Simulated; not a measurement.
MnSi₂₆C₂₇ (charge −1): geometry relaxation (part 2 of 3)

The same run, continued: MnSi₂₆C₂₇ (defect cell, 54 atoms in the cell, total charge −1); DFT PBE, scalar-relativistic, plane waves, PAW, spin-polarised; cutoff 420 eV, 1×1×1 k-mesh, Gaussian smearing of 0.01 eV, collinear spins. The structure derives from a Materials Project entry. It belongs to a series of runs on one base structure; here: Mn on a Si site (d), charge -1, atoms relaxed at the host's cell, started again with a moment of 2 μB.

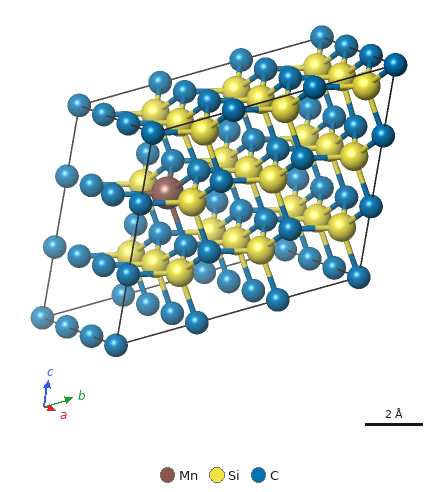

*The geometry at step 2 of the log (ball-and-stick view of the cell of the calculation, seen slightly off an axis).*

## What the program printed, continued
```
relax step   1: F+E_penalty+E_count = -27190.39314168 eV  Δ(F+E_penalty+E_count) = +0.000e0 eV  max|allowed force component| = 1.976e-3 eV/Å  Δτ_max = 0.0000 Å  (12 SCF iters, dr2 threshold 1.56e-5 eV, accepted)
Initial density: handed on by an earlier stage of this run
Starting moments: Σ|m| = 2 μB on 1 of 54 sites; this step starts from the density that it was given
Initial wavefunctions: those handed on with the density
iter 1 solved again at ethr=1.66e-10 eV; its pass at ethr=3.10e-3 eV (dr2=3.79e-7 eV) is discarded
SCF iter   1: F=—  HF=-27190.393146 eV  |F-HF|=—  |Δ(HF+E_count)|=         —  Δρ=5.26e-6 (↑5.26e-6 ↓4.28e-6)  dr2=3.81e-7  dr2_m=1.75e-8  M=4.000 μB ∫|m|=4.146 μB  β_m=0.65  ethr=1.66e-10  ⟨swp⟩=1.0  Hψ=796  notcnv=0
preconditioner: auto → Resta (q_TF=auto, 2.344 Å⁻¹)  ε∞=5.3  [insulator: Δε(μ)=0.600 eV  Ē_g=11.130 eV  σ=0.010 eV  W_gap=0.67  n_scr=136 (ndim 8)  ℏωp=23.1 eV  f_vac=0.000  D(μ)=154.26/eV (n_scr^D=3286)  ε∞_Penn≈5.3]
spin=Collinear: Resta preconditioning applied to the charge; magnetization (m = ρ↑ − ρ↓) channel mixes plain (no charge-response kernel on spin).
SCF iter   2: F=—  HF=-27190.393146 eV  |F-HF|=—  |Δ(HF+E_count)|=   4.24e-8  Δρ=4.24e-6 (↑4.24e-6 ↓1.52e-6)  dr2=3.75e-8  dr2_m=3.63e-8  M=4.000 μB ∫|m|=4.146 μB  β_m=0.39  ethr=1.66e-10  ⟨swp⟩=2.0  Hψ=567  notcnv=0
SCF iter   3: F=—  HF=-27190.393146 eV  |F-HF|=—  |Δ(HF+E_count)|=   3.38e-8  Δρ=1.69e-6 (↑1.10e-6 ↓1.69e-6)  dr2=1.38e-8  dr2_m=8.70e-9  M=4.000 μB ∫|m|=4.146 μB  β_m=0.70  ethr=1.64e-11  ⟨swp⟩=2.0  Hψ=567  notcnv=0
SCF iter   4: F=-27190.393146 eV  HF=-27190.393146 eV  |F-HF|=2.60e-9  |Δ(HF+E_count)|=   1.84e-8  Δρ=5.87e-7 (↑3.22e-7 ↓5.87e-7)  dr2=3.41e-9  dr2_m=8.03e-10  M=4.000 μB ∫|m|=4.146 μB  ethr=6.05e-12  ⟨swp⟩=2.0  Hψ=1117  notcnv=0
SCF 2 converged in 4 iterations: F = -27190.393146 eV  dr2 = 3.41e-9
relax step   2: F+E_penalty+E_count = -27190.39314599 eV  Δ(F+E_penalty+E_count) = -4.318e-6 eV  max|allowed force component| = 1.945e-3 eV/Å  Δτ_max = 0.0000 Å  (4 SCF iters, accepted)
SCF converged after 4 iterations
Magnetization: 4.0000 μB (116.0000 up, 112.0000 down)
Absolute magnetization: 4.1484 μB (∫|ρ↑−ρ↓|, with the PAW one-centre terms)
Spin contamination: 0.1125 ħ² per cell (⟨S²⟩ above its minimum at these occupations)
Per-site moments (μB) at R_I (Å): [(2.6206651236030907, 0.8301661117929925), (0.006092632536548128, 0.7645493951388335), (0.00609263253654848, 0.7645493951388342), (0.0060926325365483185, 0.7645493951388342), (0.0060926325365479525, 0.7645493951388334), (0.0005269438051113862, 0.7811140456608826), (0.0060926325365483576, 0.7645493951388331), (0.0012419046087982723, 0.7830132275255373), (0.006092632536548285, 0.7645493951388337), (0.006092632536548317, 0.764549395138834), (0.006092632536548122, 0.7645493951388328), (0.0005269438051111962, 0.7811140456608812), (0.0005269438051113994, 0.7811140456608826), (0.00044927548004513993, 0.7817314143486048), (0.0005269438051114951, 0.7811140456608826), (0.006092632536548188, 0.7645493951388339), (0.00044927548004544394, 0.7817314143486042), (0.00044927548004521724, 0.7817314143486053), (0.0060926325365482205, 0.7645493951388331), (0.0012419046087980446, 0.7830132275255373), (0.0060926325365483, 0.7645493951388337), (0.0060926325365482075, 0.7645493951388337), (0.00044927548004554255, 0.7817314143486042), (0.00044927548004524727, 0.7817314143486047), (0.001241904608798086, 0.783013227525538), (0.0012419046087976443, 0.783013227525538), (0.000449275480045468, 0.7817314143486048), (0.01780224263972387, 0.7645493951388328), (0.0020058171074905677, 0.7811140456608826), (0.002005817107490652, 0.7811140456608812), (0.002005817107490728, 0.7811140456608826), (0.002005817107490608, 0.7811140456608826), (0.0004228495297204269, 0.7832524201579038), (0.0020058171074906752, 0.7811140456608827), (-4.395441748121274e-5, 0.7831579408637933), (0.002005817107490704, 0.7811140456608827), (0.008671056915885864, 0.7830132275255379), (0.008671056915886015, 0.7830132275255373), (0.0020058171074906783, 0.7811140456608834), (0.002005817107490596, 0.7811140456608827), (-4.3954417481342634e-5, 0.7831579408637943), (0.002005817107490817, 0.7811140456608828), (0.008671056915885768, 0.783013227525538), (-4.395441748154696e-5, 0.783157940863794), (-4.395441748135113e-5, 0.7831579408637955), (0.017802242639723978, 0.7645493951388331), (0.00867105691588552, 0.7830132275255394), (0.01780224263972405, 0.7645493951388337), (0.017802242639724082, 0.7645493951388334), (0.002005817107490463, 0.7811140456608826), (0.0020058171074907472, 0.7811140456608826), (0.008671056915885496, 0.7830132275255384), (0.008671056915885976, 0.7830132275255373), (0.0020058171074907776, 0.7811140456608834)]
Free energy (F): -27190.393146 eV
Harris-Foulkes:  -27190.393146 eV  (|F-HF|=2.60e-9)
Internal energy: -27190.385433 eV  (E = F + TS)
E sigma→0 (E₀):  -27190.389289 eV
Entropy (-TS):   -0.007713 eV (-0.143 meV/atom)
Fermi energy:    11.213654 eV
--- Per-component energies (eV) ---
  E_band       = 488.332875
  E_kinetic    = 3968.827231
  E_local      = -5995.115964  (includes V_loc(G=0)·N_el)
  E_nonlocal   = 1606.955466
  E_hartree    = 2257.320322
  E_xc         = -2910.340176
  E_vxc        = -3056.273268  (∫ρ·V_xc dr)
  E_paw        = -17318.784166  (= ΣΔE_a)
  E_vpaw       = -550.703934  (= ΣTr[D̂ρ^β])
  E_aug_tail   = 0.000311  (compensation charges beyond the density's cutoff)
  E_ewald      = -8799.248457
  E_smearing   = -0.007713  (= −TS)
  E_closure    = 0.000000  (closes the sum)
  E_deformation_potential = -17.958366  (in the stress; not in F)
  Σ components = -27190.393146   (vs F -27190.393146, Δ=0.00e0)
--- Forces (eV/Å), atoms counted from 1 ---
  atom   1  Mn     0.00000000     0.00000000    -0.00000000
  atom   2  Si    -0.00054839    -0.00054839    -0.00157908
  atom   3  Si     0.00054839     0.00054839    -0.00157908
  atom   4  Si     0.00157908     0.00054839    -0.00054839
  atom   5  Si    -0.00054839    -0.00157908    -0.00054839
  atom   6  Si     0.00109227    -0.00109227    -0.00109227
  atom   7  Si     0.00157908    -0.00054839     0.00054839
  atom   8  Si     0.00131054    -0.00131054    -0.00131054
  atom   9  Si     0.00054839    -0.00157908     0.00054839
  atom  10  Si     0.00054839     0.00157908    -0.00054839
  atom  11  Si    -0.00157908    -0.00054839    -0.00054839
  atom  12  Si    -0.00109227     0.00109227    -0.00109227
  atom  13  Si     0.00109227     0.00109227     0.00109227
  atom  14  Si    -0.00000000     0.00000000    -0.00053212
  atom  15  Si    -0.00109227    -0.00109227     0.00109227
  atom  16  Si     0.00054839    -0.00054839     0.00157908
  atom  17  Si    -0.00000000    -0.00053212     0.00000000
  atom  18  Si     0.00053212     0.00000000    -0.00000000
  atom  19  Si    -0.00054839     0.00157908     0.00054839
  atom  20  Si    -0.00131054     0.00131054    -0.00131054
  atom  21  Si    -0.00157908     0.00054839     0.00054839
  atom  22  Si    -0.00054839     0.00054839     0.00157908
  atom  23  Si    -0.00053212     0.00000000    -0.00000000
  atom  24  Si    -0.00000000     0.00053212    -0.00000000
  atom  25  Si     0.00131054     0.00131054     0.00131054
  atom  26  Si    -0.00131054    -0.00131054     0.00131054
  atom  27  Si    -0.00000000     0.00000000     0.00053212
  atom  28  C      0.00028672    -0.00028672    -0.00028672
  atom  29  C      0.00014910     0.00091587     0.00014910
  atom  30  C     -0.00091587    -0.00014910     0.00014910
  atom  31  C     -0.00014910    -0.00014910     0.00091587
  atom  32  C      0.00014910     0.00014910     0.00091587
  atom  33  C      0.00000000    -0.00000000     0.00000000
  atom  34  C     -0.00014910     0.00091587    -0.00014910
  atom  35  C     -0.00162384     0.00162384     0.00162384
  atom  36  C     -0.00091587     0.00014910    -0.00014910
  atom  37  C     -0.00000000    -0.00194471     0.00000000
  atom  38  C      0.00194471    -0.00000000    -0.00000000
  atom  39  C      0.00014910    -0.00014910    -0.00091587
  atom  40  C      0.00091587    -0.00014910    -0.00014910
  atom  41  C      0.00162384    -0.00162384     0.00162384
  atom  42  C      0.00014910    -0.00091587    -0.00014910
  atom  43  C      0.00000000     0.00000000    -0.00194471
  atom  44  C      0.00162384     0.00162384    -0.00162384
  atom  45  C     -0.00162384    -0.00162384    -0.00162384
  atom  46  C     -0.00028672    -0.00028672     0.00028672
  atom  47  C     -0.00000000     0.00000000     0.00194471
  atom  48  C      0.00028672     0.00028672     0.00028672
  atom  49  C     -0.00028672     0.00028672    -0.00028672
  atom  50  C      0.00091587     0.00014910     0.00014910
  atom  51  C     -0.00014910    -0.00091587     0.00014910
  atom  52  C     -0.00194471     0.00000000    -0.00000000
  atom  53  C      0.00000000     0.00194471     0.00000000
  atom  54  C     -0.00014910     0.00014910    -0.00091587
  max |Σ_I F_I| component: 2.33e-18 eV/Å
--- Charged-cell corrections in eV (Makov–Payne, q = -1.000 e, ε = 10.388) ---
  F (periodic)     = -27190.393146  (uncorrected; the corrections below are reported, never added to it)
  E_corr1          = +0.241856  (monopole, q²α_M/2εL)
  F Makov-Payne    = -27190.151290  (F + E_corr1; no measured alignment; for a localised charge, not one spread in a band: unchecked)
  no potential alignment in this run, which stands beside a crystal: run the host's input off dft write-host-input, and read the two finished runs by dft place-levels (neither reads a slab, a wire or a sheet, whose cell leaves a vacuum)
--- Band table (eV) ---
  k-point 0 ↑: bands = ["-70.0522", "-38.8081", "-38.8081", "-38.8081", "-5.7943", "-3.8155", "-3.7899", "-3.7899", "-3.7899", "-3.7790", "-3.7790", "-3.7790", "-3.5458", "-3.0805", "-3.0805", "-3.0628", "-3.0628", "-3.0628", "-2.5411", "-1.2756", "-1.2756", "-1.2756", "-1.2413", "-1.2413", "-1.2413", "-1.2001", "-1.2001", "-1.0629", "-1.0629", "-1.0629", "-0.8398", "2.3945", "2.3945", "2.3945", "2.3973", "2.3973", "2.3973", "2.4089", "2.4089", "2.5151",
      "2.5151", "2.5151", "3.0768", "3.2654", "3.2683", "3.2683", "3.2683", "3.4101", "3.4101", "3.4101", "3.6744", "3.7935", "3.7935", "3.8304", "3.8304", "3.8304", "3.8724", "3.8724", "3.8724", "4.0850", "4.1821", "4.1821", "4.1821", "4.3907", "4.3907", "4.5957", "4.5957", "4.5957", "6.3105", "6.7400", "6.7400", "6.7400", "6.8659", "6.8659", "6.8659", "6.9087", "6.9087", "6.9087", "7.0140", "7.0140",
      "7.0140", "7.1560", "7.1560", "7.2654", "7.2654", "7.2654", "7.3502", "7.3654", "7.3654", "7.3654", "7.5859", "7.5859", "7.5859", "8.0723", "8.0723", "8.0723", "8.3141", "8.3141", "8.6236", "8.6236", "8.6236", "8.6662", "8.6662", "8.7105", "8.7105", "8.7105", "8.7115", "8.7115", "8.7115", "9.2175", "9.2175", "9.3720", "9.3720", "9.3720", "11.2106", "11.2106", "11.2106", "12.0180", "12.0180", "12.0684",
      "12.2854", "12.2854", "12.2854", "13.2020", "13.2020", "13.2020", "13.2043", "13.2043", "13.2043", "13.4327", "13.4327", "13.4361", "13.8235", "13.8235", "13.8235", "14.5904", "14.5904", "14.5904", "14.6783", "14.9720", "14.9980", "14.9980", "15.0260", "15.0260", "15.0260", "15.3102", "15.3102", "15.3102", "15.4913", "16.6324", "16.6324", "16.6324", "16.9259", "16.9259", "16.9259", "16.9267", "16.9267", "16.9358", "16.9358", "16.9358",
      "16.9666", "16.9666", "16.9666", "17.0719", "17.5433", "17.5433", "17.9884", "17.9884", "17.9884"]
  k-point 0 ↓: bands = ["-66.8073", "-35.6341", "-35.6341", "-35.6341", "-5.7746", "-3.8052", "-3.7718", "-3.7718", "-3.7718", "-3.7625", "-3.7625", "-3.7625", "-3.5240", "-3.0690", "-3.0690", "-3.0324", "-3.0324", "-3.0324", "-2.4810", "-1.2639", "-1.2639", "-1.2639", "-1.2340", "-1.2340", "-1.2340", "-1.1900", "-1.1900", "-1.0088", "-1.0088", "-1.0088", "-0.7918", "2.4137", "2.4137", "2.4137", "2.4211", "2.4211", "2.4309", "2.4309", "2.4309", "2.5290",
      "2.5290", "2.5290", "3.0864", "3.2895", "3.3198", "3.3198", "3.3198", "3.4225", "3.4225", "3.4225", "3.7039", "3.8427", "3.8427", "3.8427", "3.8804", "3.8804", "3.8804", "3.8882", "3.8882", "4.0952", "4.2423", "4.2423", "4.2423", "4.4323", "4.4323", "4.6411", "4.6411", "4.6411", "6.6696", "6.8399", "6.8399", "6.8399", "6.8819", "6.8819", "6.8819", "6.9199", "6.9199", "6.9199", "7.0277", "7.0277",
      "7.0277", "7.2833", "7.2833", "7.2833", "7.3105", "7.3105", "7.3564", "7.3812", "7.3812", "7.3812", "7.7934", "7.7934", "7.7934", "8.5475", "8.5475", "8.5475", "8.5780", "8.5780", "8.6341", "8.6341", "8.6341", "8.6801", "8.6801", "8.7257", "8.7257", "8.7257", "8.9232", "8.9232", "8.9232", "9.4409", "9.4409", "9.4409", "11.8103", "11.8103", "12.0783", "12.0783", "12.0783", "12.0931", "12.0931", "12.0963",
      "12.5606", "12.5606", "12.5606", "13.2327", "13.2327", "13.2327", "13.2345", "13.2345", "13.2345", "13.4576", "13.5574", "13.5574", "14.1589", "14.1589", "14.1589", "14.6307", "14.6307", "14.6307", "14.6956", "15.0009", "15.0511", "15.0511", "15.0511", "15.1777", "15.1777", "15.5275", "15.5275", "15.5275", "15.5277", "16.6499", "16.6499", "16.6499", "16.9444", "16.9444", "16.9462", "16.9462", "16.9462", "16.9475", "16.9475", "16.9475",
      "16.9961", "16.9961", "16.9961", "17.2382", "17.6883", "17.6883", "18.1320", "18.1320", "18.1320"]
```

Cost: a run of the PBE relaxation behind this (54 atoms in its input) took 23 s of wall time on 4 threads of Arm Neoverse N1, with a peak memory of 0.95 GiB. The command was `dft run input.yaml --threads 4 --pin off --max-ram 8192MiB --backend cpu --events-out ev --progress --plain --runs-dir out`. The machine was shared, so the time is rough. The program was a development build.
